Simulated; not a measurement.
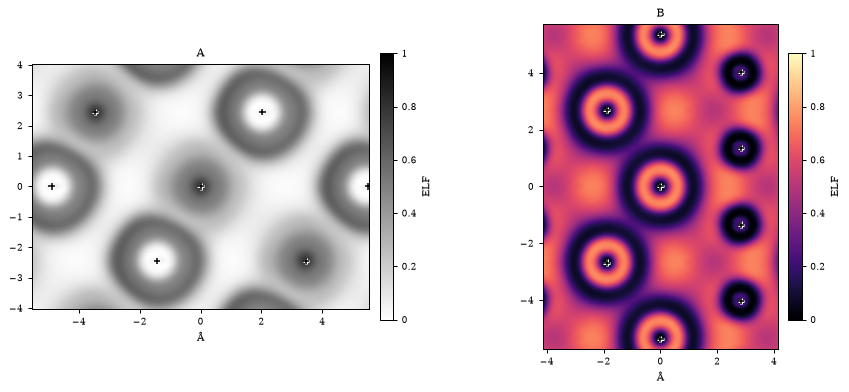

The electron localisation function of 2 systems, each on a plane through atoms (crosses mark nuclei in the plane).

Method: DFT PBEsol, scalar-relativistic, plane waves, PAW.

System 1: HgTe, the (110) plane of the conventional cell. Space group R3m; a structure from a database of computed crystals, not necessarily the ambient phase; changed on purpose from its base cell (all Te atoms moved -0.300 Å, as atom 2 along Cartesian [1 1 1]); not relaxed (largest force 0.6 eV/Å).

```xyz
6
Lattice="3.0032 0.0000 -3.0032 0.0000 -3.0032 3.0032 -6.0063 -6.0063 -6.0063" Properties=species:S:1:pos:R:3 pbc="T T T"
Hg   -3.0032   -6.0063   -3.0032
Hg    0.0000   -3.0031   -3.0032
Hg    0.0000    0.0000    0.0000
Te   -3.1763   -6.1795   -6.1795
Te   -3.1764   -3.1764   -3.1764
Te   -0.1732   -3.1763   -0.1732
```

System 2: ScAl$_{2}$, the (101) plane of the conventional cell. Space group Fd-3m; a structure from a database of computed crystals, not necessarily the ambient phase; computed pressure about −2 GPa in this cell.

Question: Match each panel to its system.

Answer: Panel A is system 1, HgTe: the plane holds Hg and Te. Hg–Te (2.84 Å): the ELF is about 0.40 at the midpoint and 0.25 at its lowest between the atoms: no localised pair shows between them. Panel B is system 2, ScAl$_{2}$: the plane holds Sc and Al. Al–Al (2.68 Å): the ELF peaks at about 0.70 between the atoms.

Timing: of two timed runs behind this (PBEsol single point; inputs of 2 to 6 atoms), the shorter took 47 s of wall time and the longer 49 s, on one thread of Intel Xeon Platinum 8375C (Ice Lake). Launch command: `dft run input.yaml --threads 1 --pin off --max-ram 2560MiB --backend cpu --events-out ev --progress --plain --runs-dir out`. The hosts were shared with other jobs. The program was a development build.
